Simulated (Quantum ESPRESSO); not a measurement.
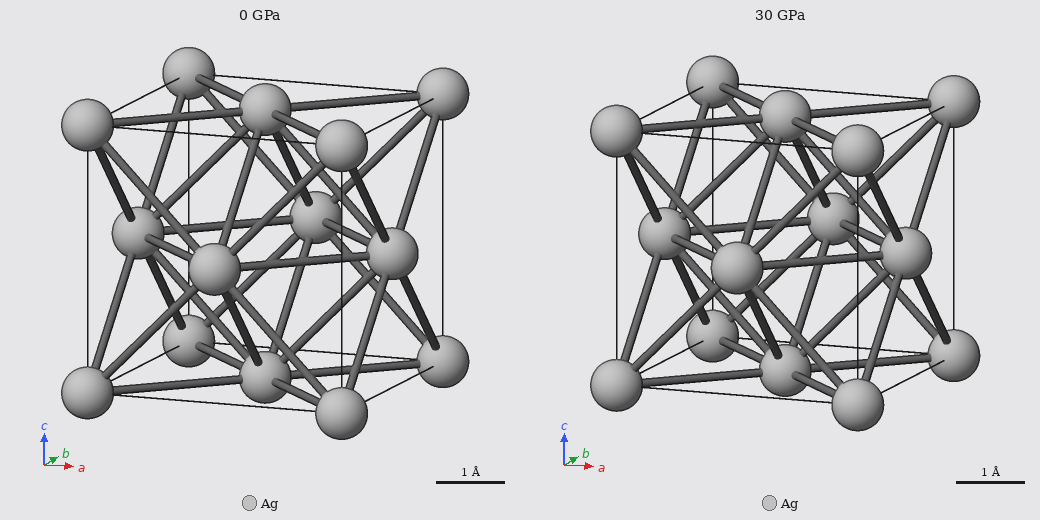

Ag, face-centred cubic (Cu type), space group Fm-3m (No. 225), relaxed (cell and atoms) under a series of hydrostatic pressures; the conventional cell is drawn at the lowest and the highest, to one scale (sticks follow a distance rule). The start was a structure as deposited in the Crystallography Open Database.

Alike in all runs: Quantum ESPRESSO 7.5; functional PBEsol; potentials SSSP 1.3 efficiency PBE; cutoff 939 eV; k mesh 11 × 11 × 11 on the run's cell of 1 atom; occupations fermi-dirac, width 0.05 eV; no spin polarisation; no spin-orbit coupling.

```tsv
pressure (GPa)	volume (Å³/atom)	a (Å)
0.0	16.538	4.044
2.0	16.284	4.024
5.0	15.943	3.995
10.0	15.464	3.955
20.0	?	?
30.0	14.143	3.839
```

> What equation of state do the given rows imply, and what volume does it predict for the missing row?

The fit gives V0 = 16.54 Å³/atom, B0 = 123 GPa and B0′ = 5.7, which puts the volume at 20.0 GPa at 14.72 Å³/atom. The run gave volume 14.717 Å³/atom; a 3.890 Å.

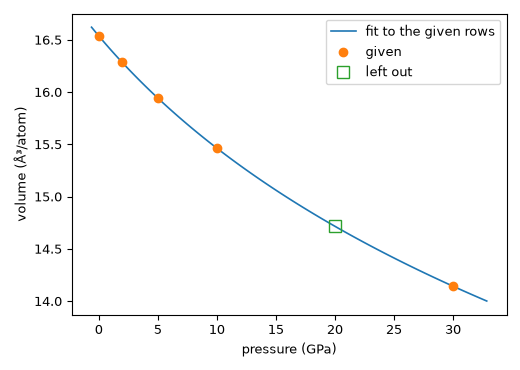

Volume against pressure, with the fit. The structure was kept in its own symmetry, so a change to another phase within this range wouldn't be seen.

Caveat: the potentials were made for another functional, which shifts forces and pressure.

Cost: 6 timed runs behind this (PBEsol cell relaxation) took 58 to 75 s of wall time each (median 67 s), on one thread of Arm Neoverse V1. Launch command: `OMP_NUM_THREADS=1 pw.x -in pw.in > pw.out`. The hosts were shared with other jobs.
